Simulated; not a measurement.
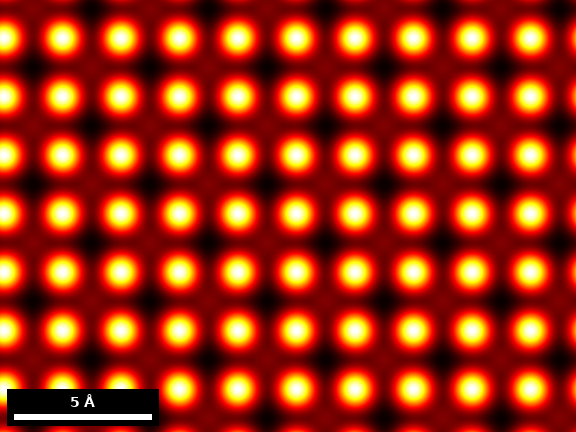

Dark-field STEM-like image of a crystal. Simulated incoherent Z contrast: every atom adds Z^1.7 spread by a probe of 1.01 Å full width; channelling and multiple scattering are left out. The probe carries 15 % of its weight in a tail 2.5 times as wide. The display is stretched by a gamma of 0.8; percentages refer to the linear signal.

Measure the repeat of the pattern.

Answer. The pattern repeats on a square net with a repeat of 3.0 Å.

What is the plane group of the image?

Answer. p4mm: fourfold points with mirror lines through them along the axes and the diagonals.

How many columns does the smallest repeating cell hold, and how many levels of brightness?

Answer. 3 columns in the primitive cell of 9.1 Å², with 2 levels of brightness (about 100, 10 % of the brightest, counted from the darkest point).

The crystal is Cu2O (Pn-3m, No. 224) seen along [001]. Atomic positions: a calculation's starting geometry.

Time and hardware: the calculation behind this (12 atoms in its input) needed 15 s on 4 threads of Arm Neoverse V1. The command was `dft run input.yaml --threads 4 --pin off --max-ram 9216MiB --backend cpu --events-out ev --progress --plain --runs-dir out`. The host was shared, and the program was a development build.
